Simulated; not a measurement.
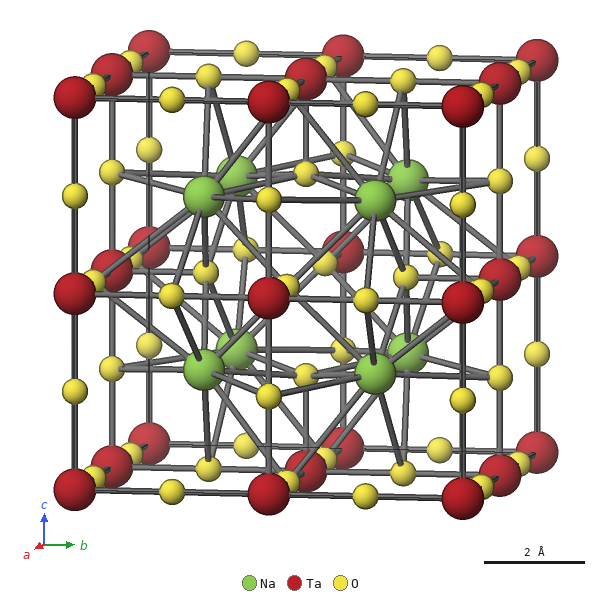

We look at a ball-and-stick model of the crystal slightly off an axis. The lines enclose the supercell; boundary atoms appear with their images. The host is NaTaO₃, in a cell of 40 sites, and the cell is neutral.

### What defect is present?

A tantalum vacancy. Around the empty site lie six O at about 2.1 Å.

The calculation: DFT PBE, scalar-relativistic, plane waves, PAW, with plane-wave cutoff 420 eV, a 2×2×2 mesh of k-points, Gaussian smearing of 0.01 eV, collinear spins.

### Is there a net spin in the supercell?

Yes, a net moment of 5.0 μB per cell in this solution.

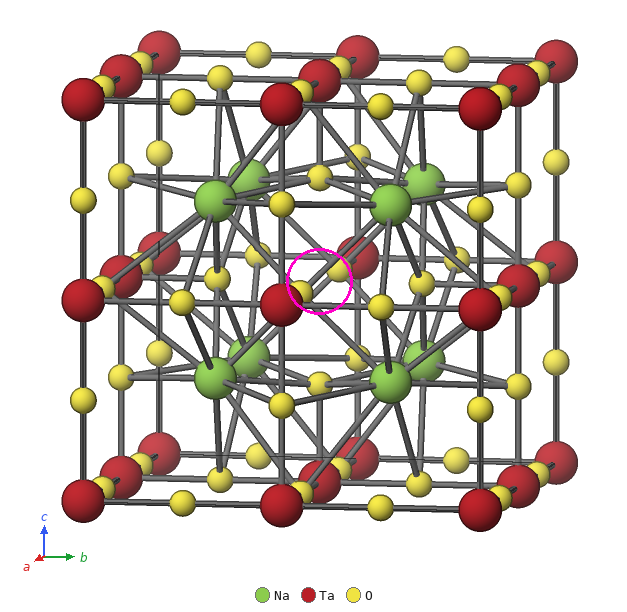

The same cell with a ring at the defect's site.

The atoms were relaxed in the host's cell with the program, DFT PBE, scalar-relativistic, plane waves, PAW.

The PBE relaxation behind this (39 atoms in its input) took 10 s of wall time on 4 threads of Intel Xeon 6975P-C (Granite Rapids), with a peak memory of 1.2 GiB. The machine was shared, and the program was a development build.
